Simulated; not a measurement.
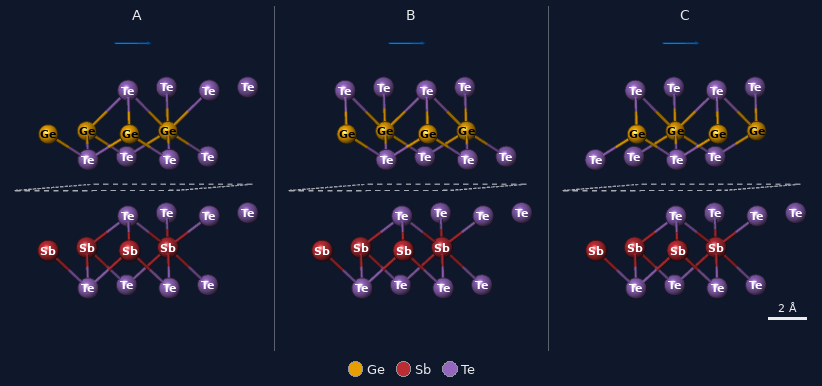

Energy scan for a crystal of GeSb2Te4 (R3m), in which the crystal above a cut along the (0 0 −1) plane of the conventional cell (between a plane of Te below and one of Te above, 3.04 Å apart) is slid rigidly by fractions of an in-plane lattice vector 4.30 Å long (a generalised stacking fault). One cut stands in each cell, which starts 14.1 Å high; nothing is relaxed, and the dashed outline marks the cut, the arrow on top the direction of slip. Style: ball-and-stick. Shown: the layers on both sides of the cut, from the side, nearly along the cut plane.

The calculation used DFT PBE, scalar-relativistic, plane waves, PAW. Settings: plane-wave cutoff 420 eV; k-point mesh 9 × 9 × 3; occupations gaussian; smearing width 0.03 eV; no spin polarisation. Energies (free energies at the smearing named) are counted from the relaxed crystal.

Question: Rank the frames from lowest to highest energy.

Answer: Lowest first: A (the slip 0.00, 0.0 mJ/m²), B (the slip 0.30, 103.1 mJ/m²), C (the slip 0.50, 172.9 mJ/m²). Over the whole scan: the curve starts and ends at zero, since a full lattice vector restores the crystal. Its highest computed point is 172.9 mJ/m² at slip 0.50, which the unstable stacking-fault energy of this rigid path equals or slightly exceeds. No local minimum shows among the points, so there is no metastable fault on this line. The path is symmetric about half-way. Relaxation across the fault would lower the values.

Limits of the set-up: without a dispersion correction the spacing of layers or molecules that only dispersion holds together is unreliable.

Timing: 6 of the runs behind this (PBE single point; inputs of 7 atoms) took 20 to 37 s of wall time each (median 33 s), on 2 threads of Intel Xeon 6975P-C (Granite Rapids). Launch command: `dft run input.yaml --threads 2 --pin off --max-ram 5120MiB --backend cpu --events-out ev --progress --plain --runs-dir out`. The hosts were shared, so the times are rough. The program was a development build.
